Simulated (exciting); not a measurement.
# LuSb: 7 runs along one coordinate

System: LuSb (Fm-3m, 2 atoms in the cell).
Method: Kohn-Sham DFT of a periodic cell, PBEsol, all-electron LAPW+lo, shipped species files, no spin polarisation (exciting sodium).

The 7 runs differ only in the geometry, by an even scaling of the cell at fixed fractional positions. The structure derives from a Materials Project entry.

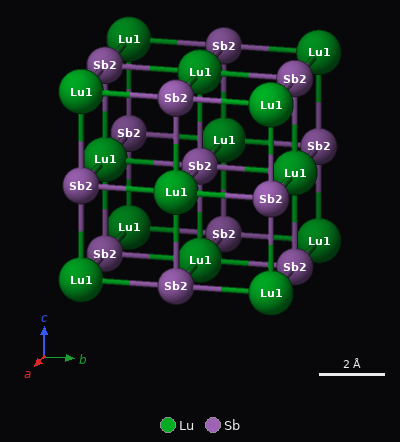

Figure 1. The structure of run 4 (ball-and-stick view of the cell 4 times as large as that of the calculation, set on its symmetry axes, seen slightly off an axis; atoms are numbered from 1 in the order of the input).

### Input of run 4
```
<input>
  <title>LuSb</title>
  <structure speciespath="./" tshift="false">
    <crystal scale="1">
      <basevect>0.000000000000 5.743502906547 5.743502906547</basevect>
      <basevect>5.743502906547 0.000000000000 5.743502906547</basevect>
      <basevect>5.743502906547 5.743502906547 0.000000000000</basevect>
    </crystal>
    <species speciesfile="Lu.xml" rmt="2.3">
      <atom coord="0.000000000000 0.000000000000 0.000000000000"/>
    </species>
    <species speciesfile="Sb.xml" rmt="2.3">
      <atom coord="0.500000000000 0.500000000000 0.500000000000"/>
    </species>
  </structure>
  <groundstate do="fromscratch" ngridk="8 8 8" rgkmax="9" gmaxvr="14" lmaxapw="10" lmaxmat="10" lmaxvr="8" xctype="GGA_PBE_SOL" stype="Fermi Dirac" swidth="0.00183747" nempty="10" ValenceRelativity="iora*" epsengy="1e-05" epspot="1e-05" maxscl="60" tforce="true" outputlevel="normal"/>
</input>
```

Command:
```bash
OMP_NUM_THREADS=1 exciting_smp
```

Lattice vectors (Å) and fractional positions of run 4:
```
   0.000000    3.039331    3.039331
   3.039331    0.000000    3.039331
   3.039331    3.039331    0.000000
Lu  0.000000  0.000000  0.000000
Sb  0.500000  0.500000  0.500000
```

Run 6 has the same physical settings and fractional positions; its lattice vectors (Å) are:
```
   0.000000    3.079327    3.079327
   3.079327    0.000000    3.079327
   3.079327    3.079327    0.000000
```

### Results, with one run withheld

| run | volume per atom (Å³) | free energy per atom, from the lowest run given (meV) |
| --- | --- | --- |
| 1 | 26.391 | 2.49 |
| 2 | 26.953 | 0.00 |
| 3 | 27.514 | 1.95 |
| 4 | 28.076 | 8.62 |
| 5 | 28.637 | 19.65 |
| 6 | 29.199 | ? |
| 7 | 29.760 | 51.69 |

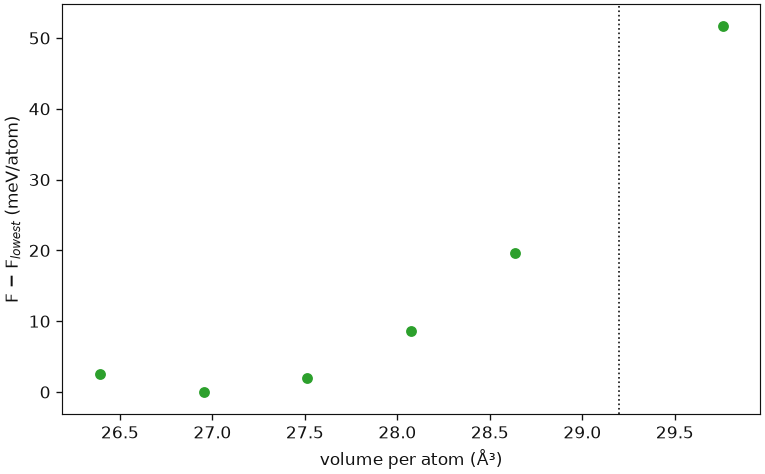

Figure 2. Free energy per atom of the runs given; the dotted line marks run 6.

Fit the runs given and predict run 6.

A cubic polynomial in V^(−2/3) (the Birch–Murnaghan form), fitted to the 6 runs given, misses them by at most 0.17 meV per atom. With x = V^(−2/3) − 0.10883 Å⁻², it reads F = 5.5897 − 4895 x + 1.0416e+06 x² − 1.1286e+06 x³ (meV per atom). At run 6 it gives 33.96 meV per atom, and the run itself gives 34.75. The fit has its minimum at 26.972 Å³ per atom, where V d²F/dV² gives 67.5 GPa: the bulk modulus at this level, since symmetry fixes the shape and the positions.

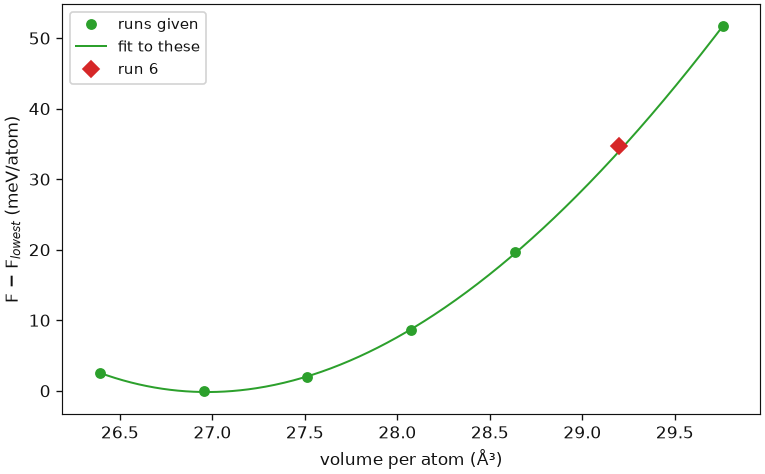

Figure 3. The fit and the withheld run.

### Some lines of the output (run 6)
```
[...]
 DOS at Fermi energy (states/Ha/cell)       :        10.23179560
 Absolute change in total energy   (target) :  0.128842E-02  ( 0.100000E-04)
 Total energy                               :    -21057.59378942
 Fermi energy                               :         0.25533284
 DOS at Fermi energy (states/Ha/cell)       :        10.23177740
 Absolute change in total energy   (target) :  0.791514E-04  ( 0.100000E-04)
 Total energy                               :    -21057.59378793
 DOS at Fermi energy (states/Ha/cell)       :        10.23178693
 Absolute change in total energy   (target) :  0.149095E-05  ( 0.100000E-04)
 Total energy                               :    -21057.59378769
 DOS at Fermi energy (states/Ha/cell)       :        10.23179113
 Absolute change in total energy   (target) :  0.245262E-06  ( 0.100000E-04)
 Total energy                               :    -21057.59378762
 DOS at Fermi energy (states/Ha/cell)       :        10.23179154
```

Wall-clock times with 2 atoms in the input: PBEsol equation of state (6 runs), 96 s to 2 min each; PBEsol single point, 1.7 min. They ran on one thread of AMD EPYC 7R43 (Zen 3). Each time covers all that its run computed. The hosts were shared, so the times are rough.
